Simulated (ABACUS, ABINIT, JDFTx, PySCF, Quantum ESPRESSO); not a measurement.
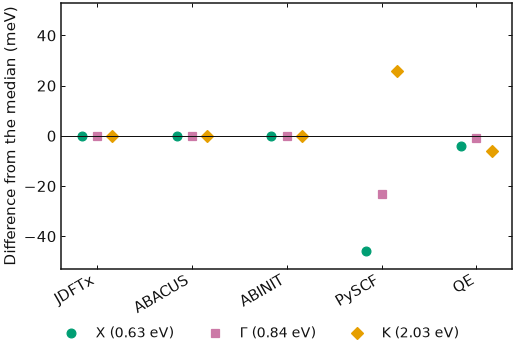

Lowest conduction level at each named k point, counted from the valence-band top at L, for rocksalt AgI, space group Fm-3m (No. 225), 2 atoms in the primitive cell; cubic a = 6.169 Å. Five programs ran PBEsol (no spin polarisation, no spin-orbit coupling) on the same cell and 8×8×8 k mesh. The plot shows each result less the median of the plane-wave runs, which the legend gives.

How well do the programs agree?

The plane-wave programs (Quantum ESPRESSO, ABACUS, JDFTx and ABINIT) agree within 6 meV at these points. PySCF departs by up to −46 meV (at X). At a point that isn't plotted the departure is larger: +119 meV for PySCF at L.

| program | kind | valence electrons | X (eV) | Γ (eV) | K (eV) |
| --- | --- | --- | --- | --- | --- |
| JDFTx | plane waves | 26 | 0.630 | 0.837 | 2.034 |
| ABACUS | plane waves | 26 | 0.630 | 0.837 | 2.034 |
| ABINIT | plane waves | 26 | 0.630 | 0.837 | 2.034 |
| PySCF | local basis | 18 | 0.584 | 0.814 | 2.060 |
| Quantum ESPRESSO | plane waves | 26 | 0.626 | 0.836 | 2.028 |

Settings. PseudoDojo-SR-PBEsol-0.4.1-standard with smoothed tails, 1116 eV cutoff, Fermi-Dirac smearing of 0.05 eV (JDFTx). PseudoDojo NC SR 0.4.1 PBEsol standard, 1116 eV cutoff, Fermi-Dirac smearing of 0.05 eV (ABACUS 3.10.1). PseudoDojo NC SR PBEsol v0.4.1 standard, 1116 eV cutoff, Fermi-Dirac smearing of 0.05 eV (ABINIT). DZVP-MOLOPT-SR/GTH-PBE (potentials made for PBE), 8×8×8 k mesh in the self-consistent step, Fermi-Dirac smearing of 0.05 eV (PySCF). GBRV 1.5 PBEsol, 762 eV cutoff, Fermi-Dirac smearing of 0.05 eV (Quantum ESPRESSO 7.5).

Spin-orbit coupling is left out, which matters for I. LDA, GGA and most meta-GGA functionals understate gaps. The usual form of AgI is wurtzite or zincblende. PySCF: the potentials were made for another functional. PySCF: the basis of atomic orbitals isn't converged, which shifts gaps and empty levels.

Wall time with 2 atoms in the input: PBEsol single point in Quantum ESPRESSO, 24 s on 2 MPI ranks. The hosts were shared with other jobs.
